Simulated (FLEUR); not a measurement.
# CrB2 (P6/mmm) in FLEUR: convergence with k mesh, part 2 of 2

FLEUR MaX-R8.1 (later development tree). Earlier steps stand in the parts before.

## (9) With k mesh 15 × 15 × 14

File inp.xml:

```xml
<?xml version="1.0" encoding="UTF-8" standalone="no"?>
<fleurInput fleurInputVersion="0.39">
   <comment>
      CrB2                                                                                                
   </comment>
   <calculationSetup>
      <cutoffs Kmax="4.83" Gmax="15.0" GmaxXC="15.0" numbands="0"/>
      <scfLoop itmax="60" minDistance="0.00001" maxIterBroyd="15" imix="Anderson" alpha="0.05" precondParam="0.0" spinf="2.0" sdNocoIR="T"/>
      <coreElectrons ctail="T" frcor="F" kcrel="0" coretail_lmax="0"/>
      <xcFunctional name="pbe" relativisticCorrections="F"/>
      <magnetism jspins="2"/>
      <soc l_soc="F" theta="0.0" phi="0.0" spav="F"/>
      <expertModes spex="0" secvar="F"/>
      <geometryOptimization l_f="T" forcealpha="1.0" forcemix="BFGS" epsdisp="0.0005" epsforce="0.0002"/>
      <ldaU l_linMix="F" mixParam="0.05" spinf="1.0"/>
   </calculationSetup>
   <cell>
      <bzIntegration valenceElectrons="20.0" mode="hist" fermiSmearingEnergy="0.00183747">
         <kPointListSelection listName="default-1"/>
         <!-- k-points included here -->
         <xi:include xmlns:xi="http://www.w3.org/2001/XInclude" href="kpts.xml"> </xi:include>
      </bzIntegration>
      <!-- symmetry operations included here -->
      <xi:include xmlns:xi="http://www.w3.org/2001/XInclude" href="sym.xml"> </xi:include>
      <bulkLattice scale="1.0">
         <bravaisMatrix>
            <row-1>    5.6124865900619998     0.0000000000000000     0.0000000000000000</row-1>
            <row-2>   -2.8062432950309999     4.8605559653180119     0.0000000000000000</row-2>
            <row-3>    0.0000000000000000     0.0000000000000000     5.8014592025219995</row-3>
         </bravaisMatrix>
      </bulkLattice>
   </cell>
   <atomSpecies>
      <species name="Chromium (3.001" element="Cr" atomicNumber="24">
         <mtSphere radius="2.5" gridPoints="837" logIncrement="0.015"/>
         <atomicCutoffs lmax="10" lnonsphr="10"/>
         <electronConfig flipSpins="F">
            <coreConfig>(1s1/2) (2s1/2) (2p1/2) (2p3/2)</coreConfig>
            <valenceConfig>(3s1/2) (3p1/2) (3p3/2) (4s1/2) (3d3/2) (3d5/2)</valenceConfig>
            <stateOccupation state="(4s1/2)" spinUp="0.5" spinDown="0.5"/>
            <stateOccupation state="(3d3/2)" spinUp="1.0005" spinDown="0.9995"/>
            <stateOccupation state="(3d5/2)" spinUp="3.0" spinDown="0.0"/>
         </electronConfig>
         <energyParameters s="4" p="4" d="3" f="4"/>
         <lo type="SCLO" l="0" n="3" eDeriv="0"/>
         <lo type="SCLO" l="1" n="3" eDeriv="0"/>
         <lo type="SCLO" l="1" n="3" eDeriv="1"/>
         <lo type="SCLO" l="2" n="3" eDeriv="2"/>
         <lo type="SCLO" l="3" n="4" eDeriv="2"/>
      </species>
      <species name="Boron (B)" element="B" atomicNumber="5">
         <mtSphere radius="1.49" gridPoints="497" logIncrement="0.02"/>
         <atomicCutoffs lmax="8" lnonsphr="8"/>
         <electronConfig flipSpins="F">
            <coreConfig>(1s1/2)</coreConfig>
            <valenceConfig>(2s1/2) (2p1/2) (2p3/2)</valenceConfig>
            <stateOccupation state="(2p1/2)" spinUp="0.166667" spinDown="0.166667"/>
            <stateOccupation state="(2p3/2)" spinUp="0.333333" spinDown="0.333333"/>
         </electronConfig>
         <energyParameters s="2" p="2" d="3" f="4"/>
         <lo type="SCLO" l="0" n="2" eDeriv="2"/>
         <lo type="SCLO" l="1" n="2" eDeriv="2"/>
         <lo type="SCLO" l="2" n="3" eDeriv="2"/>
      </species>
   </atomSpecies>
   <atomGroups>
      <atomGroup species="Chromium (3.001">
         <relPos label="                   1">.0000000000 .0000000000 .0000000000</relPos>
         <force calculate="T" relaxXYZ="TTT"/>
      </atomGroup>
      <atomGroup species="Boron (B)">
         <relPos label="                   2">-1.000/3.000 1.000/3.000 1.000/2.000</relPos>
         <relPos label="                   3">1.000/3.000 -1.000/3.000 1.000/2.000</relPos>
         <force calculate="T" relaxXYZ="TTT"/>
      </atomGroup>
   </atomGroups>
   <output dos="F" band="F" slice="F">
      <checks vchk="F" cdinf="F"/>
      <bandDOS minEnergy="-.5*Htr" maxEnergy="0.5*Htr" sigma="0.015" storeEVData="T"/>
      <vacuumDOS vacdos="F" integ="F" star="F" nstars="0" locx1="0.0" locy1="0.0" locx2="0.0" locy2="0.0" nstm="0" tworkf="0.0"/>
      <unfoldingBand unfoldBand="F" supercellX="1" supercellY="1" supercellZ="1"/>
      <plotting iplot="0" polar="F">
         <plot TwoD="T" vec1="  1.0  0.0  0.0" vec2="  0.0  1.0  0.0" vec3="  0.0  0.0  1.0" zero="  0.0  0.0  0.0" file="plot"/>
      </plotting>
      <chargeDensitySlicing numkpt="0" minEigenval="0.0" maxEigenval="0.0" nnne="0" pallst="F"/>
      <specialOutput eonly="F"/>
      <moessbauerParams electricFieldGradient="T" isomerShift="T" coreHyperfine="T" valenceHyperfine="T"/>
      <magneticCircularDichroism mcd="F" energyLo="-10.0" energyUp="0.0"/>
   </output>
  <!-- We include the file relax.xml here to enable relaxations (see documentation) -->
  <xi:include xmlns:xi="http://www.w3.org/2001/XInclude" href="relax.xml"> <xi:fallback/> </xi:include>
</fleurInput>
```

File crystal.txt:

```
CrB2
&input cartesian=F /
2.9700000000  0.0000000000  0.0000000000
-1.4850000000  2.5720954492  0.0000000000
0.0000000000  0.0000000000  3.0700000000
1.8897261246
1.0 1.0 1.0

3
24 0.0000000000  0.0000000000  0.0000000000 : 3.001
5 0.6666666667  0.3333333333  0.5000000000
5 0.3333333333  0.6666666667  0.5000000000

&kpt div1=15 div2=15 div3=14 gamma=T /
```

Potentials or basis: all-electron, FLAPW.

The run is started by

```bash
inpgen -f crystal.txt -profile fastHighL
# inp.xml edited to the form shown
fleur_MPI
```

Wall time 18 min (1 thread of Intel Xeon Platinum 8259CL at 2.50GHz (Skylake/Cascade Lake), shared host).

The calculation hadn't finished when its time ran out.

## (10) Result

```
      k mesh  energy less the tightest run, at zero smearing (meV/atom)  largest site moment (μB)  SCF cycles  CPU time (s)  peak memory (GiB)
   2 × 2 × 2                                                     177.81                      1.36          40           110               0.09
   4 × 4 × 4                                                      -2.46                      1.68          27           140               0.09
   6 × 6 × 5                                                      -8.71                      1.32          28           220               0.09
   7 × 7 × 6                                                      -0.24                      1.30          38           420               0.09
   8 × 8 × 8                                              not converged                         -           -             -                  -
 10 × 10 × 9                                                       0.00                      1.28          36           870               0.09
12 × 12 × 11                                     timed out after 1100 s                         -           -             -                  -
15 × 15 × 14                                     timed out after 1100 s                         -           -             -                  -
```

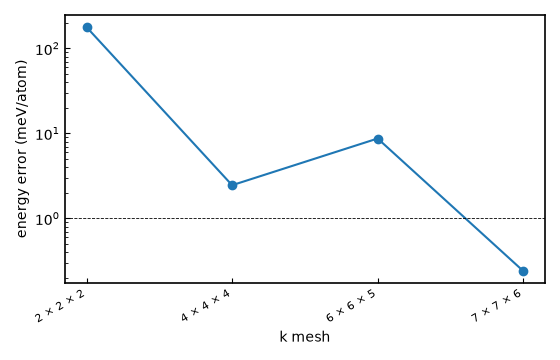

Size of the energy error against the tightest run, which is left out; errors under 0.01 meV/atom are drawn at 0.01, and the dashed line marks 1 meV/atom.

Against the tightest run, the energy stays within 1 meV/atom from 7 × 7 × 6 on; the largest site moment stays within 0.02 μB from 7 × 7 × 6 on. Meshes of other sizes hit other points, so gaps and Fermi surfaces needn't settle smoothly. The tightest run that finished is the yardstick and may itself not be fully converged.
